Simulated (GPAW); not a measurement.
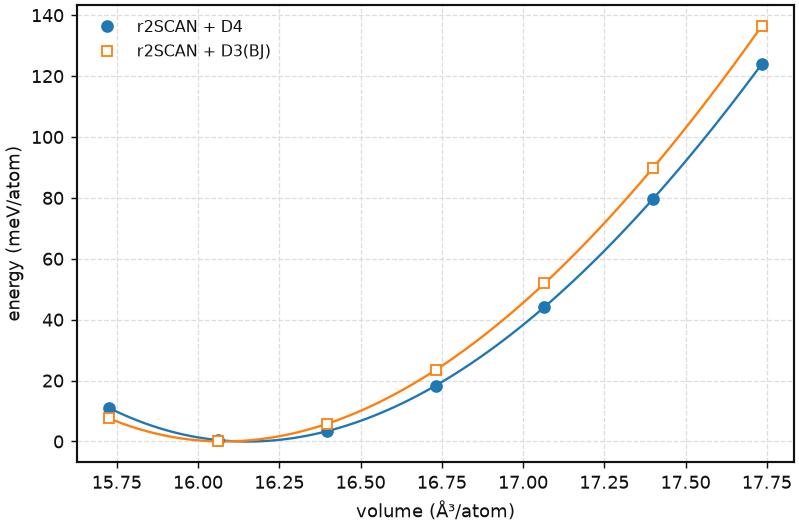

The figure shows the energy against volume, with one curve for each functional, for W (space group Fm-3m).

Calculation (GPAW 26.7.0): PAW DFT in plane waves, on a grid or in atomic orbitals, no spin polarisation; energies at scaled volumes of the given cell, shape and fractions fixed, counted from the fit's minimum, third-order Birch-Murnaghan fit. All runs: no spin polarisation.

| setting | value |
| --- | --- |
| k mesh | 11×11×11 |
| occupations | Fermi–Dirac |
| smearing width | 0.05 eV |
| potentials | GPAW PAW data sets (gpaw data 1.2.1) |
| wave cutoff | 600 eV |

Tabulate the plotted points.

r2SCAN + D4:
| volume (Å³/atom) | energy (meV/atom) |
| --- | --- |
| 15.73 | 11 |
| 16.06 | 0 |
| 16.40 | 3 |
| 16.73 | 18 |
| 17.07 | 44 |
| 17.40 | 80 |
| 17.73 | 124 |

r2SCAN + D3(BJ):
| volume (Å³/atom) | energy (meV/atom) |
| --- | --- |
| 15.73 | 8 |
| 16.06 | 0 |
| 16.40 | 6 |
| 16.73 | 23 |
| 17.07 | 52 |
| 17.40 | 90 |
| 17.73 | 137 |

Keep in mind: the fit and the printed pressures may not fully agree, or the minimum may lie near the end of the range.

Wall-clock times: r2SCAN+D3(BJ) equation of state, 4.3 min; r2SCAN+D4 equation of state, 4.4 min. They ran on one thread of Arm Neoverse V1. Each time covers all that its run computed. The hosts were shared, so the times are rough.
